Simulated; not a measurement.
Run report: CaZn₂As₂, geometry relaxation (part 1 of 2)

CaZn₂As₂ (P-3m1, 5 atoms in the cell), computed with DFT, PBEsol, plane waves, PAW, no spin polarisation.

The structure derives from an entry of the Crystallography Open Database. The geometry comes from this level: PBE. Figures and captions count atoms from 1; the log counts them from 0 in places.

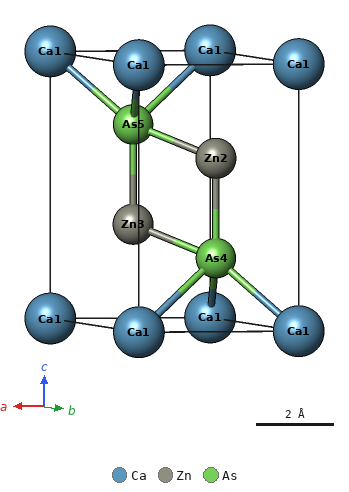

**Figure 1.** The structure as given in the input (ball-and-stick view of the cell of the calculation, seen at an oblique angle; atoms are numbered from 1 in the order of the input). An atom can appear more than once, as a periodic image. Near neighbours in the periodic cell (some may lie outside the picture): Ca has 6 As at 3.02 Å; Zn has 4 As at 2.54 to 2.63 Å; As has 3 Ca at 3.02 Å and 4 Zn at 2.54 to 2.63 Å.

Summary:

```tsv
quantity	value
outcome	converged
space group (tolerance 0.01 Å)	P-3m1 (164)
electrons treated	64
free energy	−17984.8407 eV
Fermi energy	9.919 eV
pressure	0.00 GPa
final volume	101.48 Å³
largest force (length of the vector) at the end	0.002 eV/Å
final cell	a = 4.120 Å, b = 4.120 Å, c = 6.904 Å, α = 90.00°, β = 90.00°, γ = 120.00°
hardware	2 threads of AMD EPYC (Zen 3), 144 GiB of memory available, shared host
wall time	10 s (CPU time 19 s)
peak memory	0.66 GiB
```

The input:
```yaml
crystal:
  lattice:
    - [4.1884235795, 0.0, 0.0]
    - [-2.0942117897, 3.6272812216, 0.0]
    - [0.0, 0.0, 7.0267127916]
  atoms:
    - { symbol: Ca, position: [0.0, 0.0, 0.0] }
    - { symbol: Zn, position: [0.3333333333, 0.6666666667, 0.6312773392] }
    - { symbol: Zn, position: [0.6666666667, 0.3333333333, 0.3687226608] }
    - { symbol: As, position: [0.3333333333, 0.6666666667, 0.2576320938] }
    - { symbol: As, position: [0.6666666667, 0.3333333333, 0.7423679062] }
kpoints:
  mp_grid: { grid: [6, 6, 4] }
hamiltonian:
  xc: pbesol
scf:
  occupations: { method: fermi_dirac, width: 0.02 }
relax:
  f_tol: 0.005
  cell: {}
```

Launched with:
```bash
dft run input.yaml --threads 2 --pin off --max-ram 20275MiB --backend cpu --events-out ev --progress --plain --runs-dir out
```

Log:
```
Engine: dft, x86_64-unknown-linux-gnu
Pseudopotentials: kind: paw
Pseudopotential: Ca, paw, valence charge 10, recommended cutoff 420 eV (normal), Ca.paw
Pseudopotential: Zn, paw, valence charge 12, recommended cutoff 420 eV (normal), Zn.paw
Pseudopotential: As, paw, valence charge 15, recommended cutoff 420 eV (normal), As.paw
Functional definition: PBEsol
  exchange = pbesol_x
  correlation = pbesol_c
Crystal: 5 atoms, lattice volume = 106.754 Å³
Basis set: ecut = 420 eV, 2057 PW (Γ), exchange–correlation on 60×60×96 points (8 copies of the dense FFT grid, shifted against one another)
Bands: 39, of which v1, the nominal top of the filled ones, is band 32 counted from 1 (31 counted from 0)
Symmetry: 12 space group operations
Space group: P-3m1 (ITA 164), of the structure as read, at distance tolerance 4.7e-5 Å
k-points: 24 of 144
Non-local potential: Ca, projectors of the file, l = 0: 3, l = 1: 2, l = 2: 2
Non-local potential: Zn, projectors of the file, l = 0: 2, l = 1: 2, l = 2: 3, l = 3: 1
Non-local potential: As, projectors of the file, l = 0: 2, l = 1: 2, l = 2: 3, l = 3: 1
PAW form: soft (Blöchl's): semilocal exchange-correlation on the pseudo side does not see the compensation charge
PAW frozen core: Ca, regenerated for the run's functional, and the local potential with it (the file was generated under x = pbe(κ = 0.804, μ = 0.2195149727645171), c = pbe(β = 0.06672455060314922))
PAW frozen core: Zn, regenerated for the run's functional, and the local potential with it (the file was generated under x = pbe(κ = 0.804, μ = 0.2195149727645171), c = pbe(β = 0.06672455060314922))
PAW frozen core: As, regenerated for the run's functional, and the local potential with it (the file was generated under x = pbe(κ = 0.804, μ = 0.2195149727645171), c = pbe(β = 0.06672455060314922))
PAW one-centre angular grid: Ca, 110 points (default); XC on 64 Gauss nodes
PAW one-centre angular grid: Zn, 590 points (default); XC on 64 Gauss nodes
PAW one-centre angular grid: As, 590 points (default); XC on 64 Gauss nodes
Initial density: superposition of atomic densities (neutral atoms: chi_scale 0, normalization atom), corrected by the library's trained network
Initial wavefunctions: pseudopotential atomic-orbital guess
Functional: x = pbesol(κ = 0.804, μ = 0.12345679012345678), c = pbesol(β = 0.046)
SCF iter   1: F=—  HF=-17984.792435 eV  |F-HF|=—  |Δ(HF+E_count)|=         —  Δρ=3.68e-3  dr2=1.80e-2  ethr=1.77e-3  ⟨swp⟩=8.3  Hψ=4190  notcnv=0  defer=1
preconditioner: auto → Resta (q_TF=auto, 2.505 Å⁻¹)  ε∞=5.1  [insulator: Δε(μ)=0.290 eV  Ē_g=11.556 eV  σ=0.020 eV  W_gap=1.00  n_scr=34 (ndim 8)  ℏωp=23.3 eV  f_vac=0.026  D(μ)=0.00/eV (n_scr^D=0)  ε∞_Penn≈5.1]
SCF iter   2: F=—  HF=-17984.788191 eV  |F-HF|=—  |Δ(HF+E_count)|=   4.24e-3  Δρ=1.55e-3  dr2=4.09e-3  ethr=2.82e-5  ⟨swp⟩=2.2  Hψ=1704  notcnv=0  defer=48
SCF iter   3: F=—  HF=-17984.787715 eV  |F-HF|=—  |Δ(HF+E_count)|=   4.75e-4  Δρ=1.06e-3  dr2=1.30e-3  ethr=6.39e-6  ⟨swp⟩=2.0  Hψ=1392  notcnv=0  defer=48
SCF iter   4: F=—  HF=-17984.787538 eV  |F-HF|=—  |Δ(HF+E_count)|=   1.77e-4  Δρ=4.25e-4  dr2=1.83e-4  ethr=2.04e-6  ⟨swp⟩=2.0  Hψ=1283  notcnv=0  defer=48
SCF iter   5: F=—  HF=-17984.787549 eV  |F-HF|=—  |Δ(HF+E_count)|=   1.11e-5  Δρ=1.49e-4  dr2=3.07e-5  ethr=2.85e-7  ⟨swp⟩=2.0  Hψ=1297  notcnv=0  defer=48
SCF iter   6: F=—  HF=-17984.787549 eV  |F-HF|=—  |Δ(HF+E_count)|=   1.38e-7  Δρ=4.14e-5  dr2=2.43e-6  ethr=4.80e-8  ⟨swp⟩=2.0  Hψ=1333  notcnv=0  defer=48
SCF iter   7: F=—  HF=-17984.787550 eV  |F-HF|=—  |Δ(HF+E_count)|=   8.54e-7  Δρ=1.60e-5  dr2=3.27e-7  ethr=3.80e-9  ⟨swp⟩=2.0  Hψ=1632  notcnv=0  defer=48
SCF iter   8: F=-17984.787551 eV  HF=-17984.787551 eV  |F-HF|=2.25e-8  |Δ(HF+E_count)|=   3.54e-7  Δρ=4.86e-6  dr2=3.47e-8  ethr=1.56e-10  ⟨swp⟩=4.0  Hψ=3293  notcnv=0
SCF 1 converged in 8 iterations: F = -17984.787551 eV  dr2 = 3.47e-8
  greatest PAW one-centre occupation: 0.999 electrons in one spin orbital (limit 2), on the As atom at site 4 (counted from 0), in its partial waves of l = 2
relax step   1: F+E_penalty+E_count = -17984.78755052 eV  Δ(F+E_penalty+E_count) = +0.000e0 eV  max|allowed force component| = 1.351e-1 eV/Å  Δτ_max = 0.0000 Å  P = -3.101 GPa  Ω = 106.754 Å³  (8 SCF iters, dr2 threshold 1.00e-7 eV, accepted)
Crystal: 5 atoms, lattice volume = 101.094 Å³
Basis set: ecut = 420 eV, 1979 PW (Γ), exchange–correlation on 60×60×96 points (8 copies of the dense FFT grid, shifted against one another)
Initial density: handed on by an earlier stage of this run
Initial wavefunctions: those handed on with the density
iter 1 solved again at ethr=9.81e-5 eV; its pass at ethr=3.10e-3 eV (dr2=6.28e-2 eV) is discarded
SCF iter   1: F=—  HF=-17984.854014 eV  |F-HF|=—  |Δ(HF+E_count)|=         —  Δρ=3.82e-3  dr2=6.30e-2  ethr=9.81e-5  ⟨swp⟩=1.6  Hψ=4451  notcnv=0
preconditioner: auto → Resta (q_TF=auto, 2.528 Å⁻¹)  ε∞=5.2  [insulator: Δε(μ)=0.519 eV  Ē_g=11.661 eV  σ=0.020 eV  W_gap=1.00  n_scr=22 (ndim 8)  ℏωp=23.9 eV  f_vac=0.017  D(μ)=0.00/eV (n_scr^D=0)  ε∞_Penn≈5.2]
SCF iter   2: F=—  HF=-17984.842264 eV  |F-HF|=—  |Δ(HF+E_count)|=   1.18e-2  Δρ=1.46e-3  dr2=7.11e-3  ethr=9.81e-5  ⟨swp⟩=3.0  Hψ=1289  notcnv=0
SCF iter   3: F=—  HF=-17984.840618 eV  |F-HF|=—  |Δ(HF+E_count)|=   1.65e-3  Δρ=1.22e-3  dr2=1.46e-3  ethr=1.11e-5  ⟨swp⟩=2.2  Hψ=1494  notcnv=0
SCF iter   4: F=—  HF=-17984.840127 eV  |F-HF|=—  |Δ(HF+E_count)|=   4.92e-4  Δρ=4.07e-4  dr2=2.08e-4  ethr=2.28e-6  ⟨swp⟩=2.0  Hψ=1453  notcnv=0
SCF iter   5: F=—  HF=-17984.840111 eV  |F-HF|=—  |Δ(HF+E_count)|=   1.54e-5  Δρ=9.81e-5  dr2=1.80e-5  ethr=3.25e-7  ⟨swp⟩=2.0  Hψ=1383  notcnv=0
SCF iter   6: F=—  HF=-17984.840115 eV  |F-HF|=—  |Δ(HF+E_count)|=   3.56e-6  Δρ=3.57e-5  dr2=2.27e-6  ethr=2.81e-8  ⟨swp⟩=2.0  Hψ=1670  notcnv=0
SCF iter   7: F=-17984.840115 eV  HF=-17984.840115 eV  |F-HF|=3.07e-7  |Δ(HF+E_count)|=   1.61e-7  Δρ=2.00e-5  dr2=4.54e-7  ethr=7.81e-10  ⟨swp⟩=4.6  Hψ=3400  notcnv=0
SCF 2 converged in 7 iterations: F = -17984.840115 eV  dr2 = 4.54e-7
relax step   2: F+E_penalty+E_count = -17984.84011516 eV  Δ(F+E_penalty+E_count) = -5.256e-2 eV  max|allowed force component| = 1.176e-1 eV/Å  Δτ_max = 0.0198 Å  P = +0.101 GPa  Ω = 101.094 Å³  energy of the carried Pulay correction = +1.580e-3 eV  (7 SCF iters, dr2 threshold 5.00e-7 eV, accepted)
Crystal: 5 atoms, lattice volume = 101.529 Å³
iter 1 solved again at ethr=1.69e-6 eV; its pass at ethr=3.10e-3 eV (dr2=1.08e-3 eV) is discarded
SCF iter   1: F=—  HF=-17984.842206 eV  |F-HF|=—  |Δ(HF+E_count)|=         —  Δρ=1.01e-3  dr2=1.08e-3  ethr=1.69e-6  ⟨swp⟩=2.3  Hψ=4194  notcnv=0
preconditioner: auto → Resta (q_TF=auto, 2.526 Å⁻¹)  ε∞=5.1  [insulator: Δε(μ)=0.445 eV  Ē_g=11.771 eV  σ=0.020 eV  W_gap=1.00  n_scr=22 (ndim 8)  ℏωp=23.9 eV  f_vac=0.019  D(μ)=0.00/eV (n_scr^D=0)  ε∞_Penn≈5.1]
SCF iter   2: F=—  HF=-17984.841933 eV  |F-HF|=—  |Δ(HF+E_count)|=   2.73e-4  Δρ=5.19e-4  dr2=2.41e-4  ethr=1.69e-6  ⟨swp⟩=2.0  Hψ=1133  notcnv=0
SCF iter   3: F=—  HF=-17984.841847 eV  |F-HF|=—  |Δ(HF+E_count)|=   8.60e-5  Δρ=9.86e-5  dr2=9.36e-6  ethr=3.77e-7  ⟨swp⟩=2.0  Hψ=1584  notcnv=0
SCF iter   4: F=—  HF=-17984.841843 eV  |F-HF|=—  |Δ(HF+E_count)|=   3.87e-6  Δρ=5.24e-5  dr2=1.61e-6  ethr=1.46e-8  ⟨swp⟩=2.0  Hψ=1680  notcnv=0
SCF iter   5: F=-17984.841843 eV  HF=-17984.841843 eV  |F-HF|=1.96e-7  |Δ(HF+E_count)|=   3.04e-7  Δρ=1.72e-5  dr2=2.87e-7  ethr=7.81e-10  ⟨swp⟩=4.5  Hψ=3354  notcnv=0
SCF 3 converged in 5 iterations: F = -17984.841843 eV  dr2 = 2.87e-7
relax step   3: F+E_penalty+E_count = -17984.84184289 eV  Δ(F+E_penalty+E_count) = -1.728e-3 eV  max|allowed force component| = 2.641e-2 eV/Å  Δτ_max = 0.0181 Å  P = -0.008 GPa  Ω = 101.529 Å³  energy of the carried Pulay correction = +1.456e-3 eV  (5 SCF iters, dr2 threshold 5.00e-7 eV, accepted)
Crystal: 5 atoms, lattice volume = 101.496 Å³
iter 1 solved again at ethr=1.05e-7 eV; its pass at ethr=3.10e-3 eV (dr2=6.74e-5 eV) is discarded
SCF iter   1: F=—  HF=-17984.842037 eV  |F-HF|=—  |Δ(HF+E_count)|=         —  Δρ=2.30e-4  dr2=6.63e-5  ethr=1.05e-7  ⟨swp⟩=2.1  Hψ=4240  notcnv=0
preconditioner: auto → Resta (q_TF=auto, 2.526 Å⁻¹)  ε∞=5.1  [insulator: Δε(μ)=0.443 eV  Ē_g=11.759 eV  σ=0.020 eV  W_gap=1.00  n_scr=22 (ndim 8)  ℏωp=23.9 eV  f_vac=0.019  D(μ)=0.00/eV (n_scr^D=0)  ε∞_Penn≈5.1]
SCF iter   2: F=—  HF=-17984.842020 eV  |F-HF|=—  |Δ(HF+E_count)|=   1.73e-5  Δρ=1.13e-4  dr2=1.22e-5  ethr=1.04e-7  ⟨swp⟩=2.0  Hψ=1020  notcnv=0
SCF iter   3: F=—  HF=-17984.842014 eV  |F-HF|=—  |Δ(HF+E_count)|=   5.38e-6  Δρ=2.13e-5  dr2=5.59e-7  ethr=1.91e-8  ⟨swp⟩=3.0  Hψ=1686  notcnv=0
SCF iter   4: F=—  HF=-17984.842014 eV  |F-HF|=—  |Δ(HF+E_count)|=   1.29e-7  Δρ=6.73e-6  dr2=7.54e-8  ethr=8.73e-10  ⟨swp⟩=2.0  Hψ=1680  notcnv=0
SCF iter   5: F=-17984.842014 eV  HF=-17984.842014 eV  |F-HF|=1.81e-9  |Δ(HF+E_count)|=   2.25e-8  Δρ=2.85e-6  dr2=1.02e-8  ethr=6.81e-11  ⟨swp⟩=4.0  Hψ=3312  notcnv=0
SCF 4 converged in 5 iterations: F = -17984.842014 eV  dr2 = 1.02e-8
relax step   4: F+E_penalty+E_count = -17984.84201421 eV  Δ(F+E_penalty+E_count) = -1.713e-4 eV  max|allowed force component| = 1.004e-2 eV/Å  Δτ_max = 0.0040 Å  P = -0.017 GPa  Ω = 101.496 Å³  energy of the carried Pulay correction = +1.465e-3 eV  (5 SCF iters, dr2 threshold 4.36e-8 eV, accepted)
Crystal: 5 atoms, lattice volume = 101.476 Å³
iter 1 solved again at ethr=8.16e-9 eV; its pass at ethr=3.10e-3 eV (dr2=5.22e-6 eV) is discarded
SCF iter   1: F=—  HF=-17984.842056 eV  |F-HF|=—  |Δ(HF+E_count)|=         —  Δρ=8.49e-5  dr2=6.97e-6  ethr=8.16e-9  ⟨swp⟩=3.0  Hψ=4422  notcnv=0
preconditioner: auto → Resta (q_TF=auto, 2.527 Å⁻¹)  ε∞=5.1  [insulator: Δε(μ)=0.449 eV  Ē_g=11.762 eV  σ=0.020 eV  W_gap=1.00  n_scr=22 (ndim 8)  ℏωp=23.9 eV  f_vac=0.019  D(μ)=0.00/eV (n_scr^D=0)  ε∞_Penn≈5.1]
SCF iter   2: F=—  HF=-17984.842049 eV  |F-HF|=—  |Δ(HF+E_count)|=   6.50e-6  Δρ=3.95e-5  dr2=1.11e-6  ethr=8.16e-9  ⟨swp⟩=2.0  Hψ=1308  notcnv=0
SCF iter   3: F=—  HF=-17984.842049 eV  |F-HF|=—  |Δ(HF+E_count)|=   2.59e-7  Δρ=1.70e-5  dr2=1.70e-7  ethr=1.74e-9  ⟨swp⟩=2.0  Hψ=1368  notcnv=0
SCF iter   4: F=—  HF=-17984.842049 eV  |F-HF|=—  |Δ(HF+E_count)|=   6.69e-8  Δρ=5.55e-6  dr2=3.33e-8  ethr=2.66e-10  ⟨swp⟩=2.0  Hψ=1320  notcnv=0
SCF iter   5: F=-17984.842049 eV  HF=-17984.842049 eV  |F-HF|=9.79e-10  |Δ(HF+E_count)|=   3.63e-9  Δρ=1.56e-6  dr2=2.60e-9  ethr=9.85e-12  ⟨swp⟩=3.0  Hψ=3483  notcnv=0
SCF 5 converged in 5 iterations: F = -17984.842049 eV  dr2 = 2.60e-9
```
